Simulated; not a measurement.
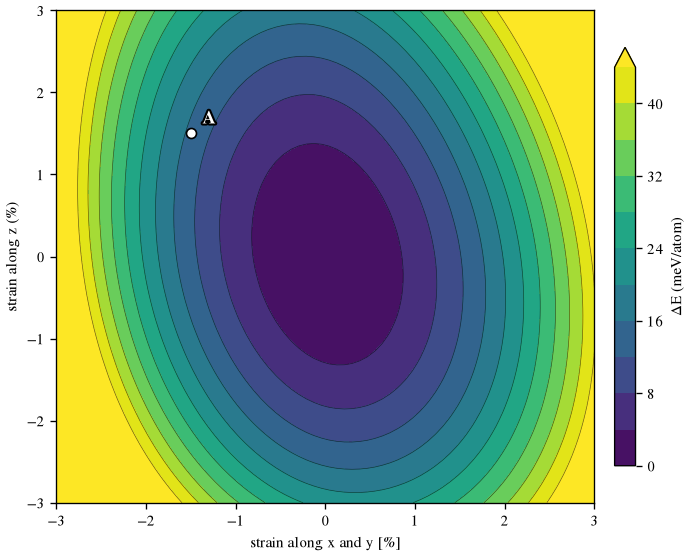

Ta₂O₅ (P2/m, No. 10; 7 atoms in the cell). The cell is strained homogeneously, by one strain along x and y and another along z, with fractional coordinates fixed. Coordinates scanned: (1) strain along x and y; (2) strain along z. The scan uses a 5 × 5 grid. Points are written as (first, second). Energies are in meV/atom, from the lowest grid point. Method: DFT PBEsol, scalar-relativistic, plane waves, PAW. Settings: cutoff 420 eV, k-mesh 8×8×4 in the order of the run's cell vectors, gaussian smearing 0.05 eV, no spin polarisation.

The picture shows filled contours, one colour for all values above the top of the scale, the point A. Between grid points the surface is interpolated.

Which way does the force act at A, and how strong is it?

Answer. A, at (−1.5 %, 1.5 %), is not a stationary point. The computed force is 16 meV/atom for each 1 % towards larger values of strain along x and y and 4.4 meV/atom for each 1 % towards smaller values of strain along z.
